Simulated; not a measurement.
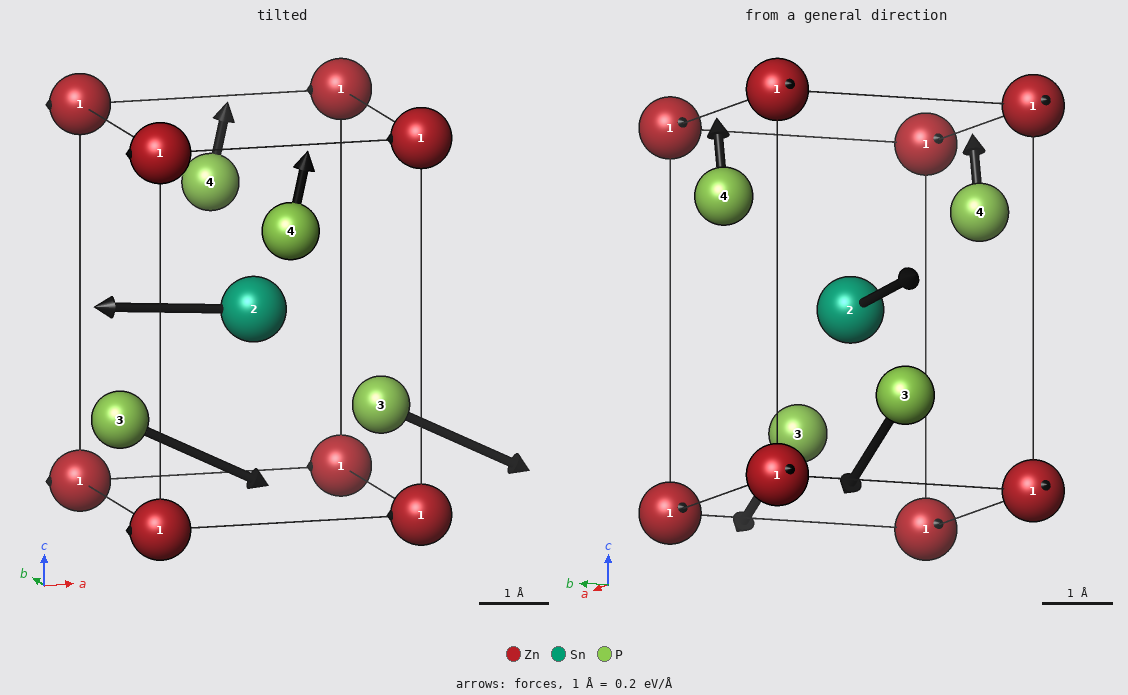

Spheres-only representation of a periodic structure, projected slightly off an axis and from a general direction. One simulation cell is framed, with atoms on its boundary repeated. The arrows are the computed forces on the atoms.

System: ZnSnP2. Results below were computed with DFT PBEsol, scalar-relativistic, plane waves, PAW; the settings were a cutoff energy of 420 eV, a 10×10×6 mesh of k-points, Gaussian smearing of 0.05 eV, no spin polarisation.

**Is this an equilibrium geometry?**

No. The atoms still feel forces of up to about 0.43 eV/Å, far above a usual threshold of 0.01 to 0.03 eV/Å.

The structure comes from a structure listed in the Materials Project. The cell was then strained or its atoms displaced on purpose. The program was used for an electronic-structure calculation on it.

Timing: the PBEsol single point behind this (4 atoms in its input) took 1.7 min on one thread (processor not recorded). Command: `dft run input.yaml --threads 1 --pin off --max-ram 1331MiB --backend cpu --events-out ev --progress --plain --runs-dir out`. The program was a development build.
